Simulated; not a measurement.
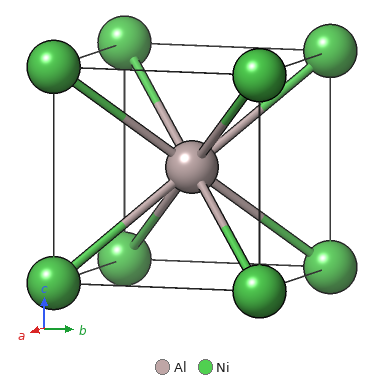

System: AlNi, space group Pm-3m (No. 221). The picture shows the conventional cell.

Starting cell:
```xyz
2
Lattice="2.8624 0.0000 0.0000 0.0000 2.8624 0.0000 0.0000 0.0000 2.8624" Properties=species:S:1:pos:R:3 pbc="T T T"
Al    1.4312    1.4312    1.4312
Ni    0.0000    0.0000    0.0000
```

Method: volume, enthalpy and cell of a crystal along a series of hydrostatic pressures at zero temperature, keeping its symmetry; changes are against the given cell; the k mesh follows the cell and the gap; plane waves with PAW datasets, Γ-centred k mesh. Level: PBEsol, no spin polarisation.

wave cutoff 420 eV; occupations Gaussian; k mesh at zero pressure 14×14×14; smearing width at zero pressure 0.1 eV.

Predict the volume change against applied pressure. The applied pressure takes the values −1, 0, 1, 4, 12, 25, 50, 90 GPa.

The volume change falls from 0.59 % at applied pressure −1 GPa to −24.68 % at 90 GPa. The solid is metallic at every point.

```tsv
applied pressure (GPa)	volume change (%)
-1	0.59
0	0.00
1	-0.57
4	-2.20
12	-5.90
25	-10.70
50	-17.43
90	-24.68
```

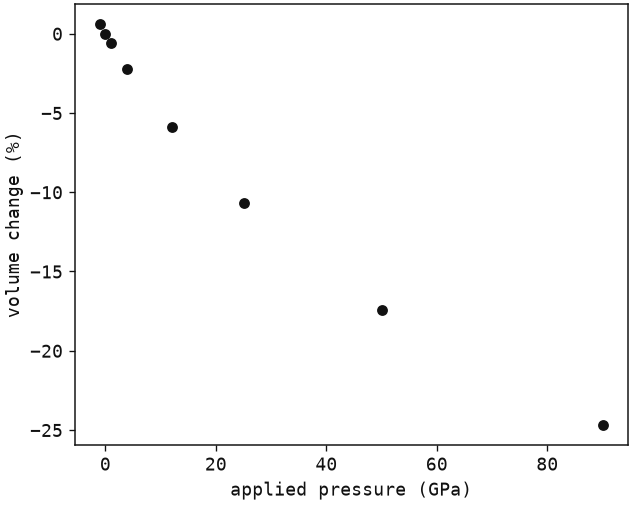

Keep in mind: far from the equilibrium volume; no spin polarisation, a magnetic state may lie lower.

Time and hardware: 8 timed runs behind this (inputs of 2 atoms) took 10 to 21 s of wall time each (median 17 s), on one thread of Arm Neoverse V1 or Intel Xeon Platinum 8259CL (Skylake/Cascade Lake). Among them: PBEsol cell relaxation, 11 s. Launch command: `dft run input.yaml --threads 1 --pin off --max-ram 2560MiB --backend cpu --events-out ev --progress --plain --runs-dir out`. The hosts were shared, and the program was a development build.
